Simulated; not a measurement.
```
Sn O
1.0
     3.35500    0.00000    0.00000
     0.00000    5.67410    0.00000
     0.00000    0.00000    4.22197
Sn O
2 2
Direct
  0.00000 0.23191 0.51314
  0.50000 0.76809 0.01314
  0.00000 0.89125 0.73686
  0.50000 0.10875 0.23686
```

Space group Pmn2₁; a cell that goes back to a database of computed crystals (as listed there, or changed since), not necessarily the ambient phase; not relaxed (largest force 0.7 eV/Å); computed pressure about −5 GPa in this cell.

All numbers below come from DFT LDA, scalar-relativistic, plane waves, PAW.

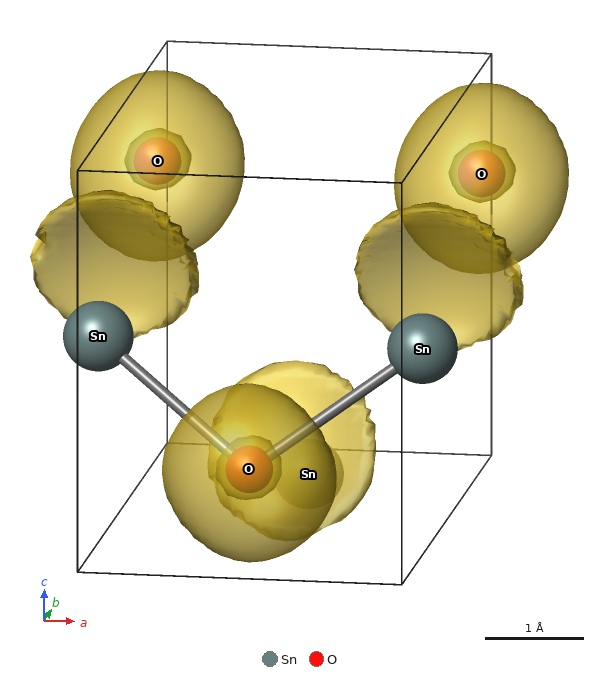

SnO. Isosurface of the electron localisation function at 0.65 (yellow), seen at an oblique angle. Core shells and regions of very low density are left out. Sticks mark near contacts.

In a PAW calculation such maps are meaningful between the atoms, not at the nuclei.

Q: Identify the bonds, lone pairs and shells in this picture.

A: At this value the surface marks out two lobes on Sn, pointing away from the bonds (lone pairs) and two regions wrapped around O (the valence shell of each), counted in one cell of 4 atoms. Any copies at cell faces, edges or corners count once. Along the contacts the grid gives the following. Sn–O (2.15 Å): the ELF peaks at about 0.80 in the valence shell of O, 0.6 Å from its nucleus, and is about 0.25 at the midpoint: no localised pair shows between them.

Timing: a run of the LDA single point behind this (4 atoms in its input) took 17 s (wall time) on one thread of Arm Neoverse V1, with a peak memory of 0.37 GiB. Launch command: `dft run input.yaml --threads 1 --pin off --max-ram 2560MiB --backend cpu --events-out ev --progress --plain --runs-dir out`. The host was shared with other jobs. The program was a development build.
